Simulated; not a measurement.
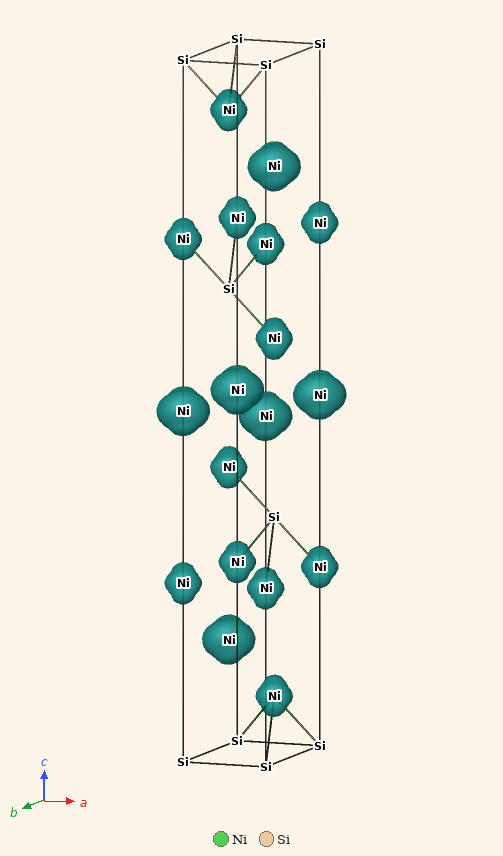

Figure 1: SiNi$_{3}$. Isosurfaces of the spin density at +0.03 (teal) and −0.03 e/Å³ (pink), seen at an oblique angle. Sticks mark near contacts.

Space group R-3m; a cell that goes back to a database of computed crystals (as listed there, or changed since), not necessarily the ambient phase; computed pressure about −13 GPa in this cell; spin-polarised.

Method: Kohn-Sham DFT of a periodic cell, PBEsol, built-in PAW.

Core electrons are frozen (PAW), and the valence fields are smoothed inside the atomic spheres.

**Where is the spin, and how is it ordered?**

The largest spin moments sit on Ni: +0.4 μB (×3) in one cell of 12 atoms, with smaller moments on other sites: Ni (up to +0.10 μB): parallel main moments, as the calculation's own cell holds one site of this kind. The cell of the calculation (4 atoms) carries 0.6 μB of net spin moment. Only one sign reaches the isovalue.

Run time: a run of the PBEsol single point behind this (4 atoms in its input) took 77 s on one thread of Intel Xeon at 2.3 GHz, with a peak memory of 0.79 GiB. The host was shared, and the program was a development build.
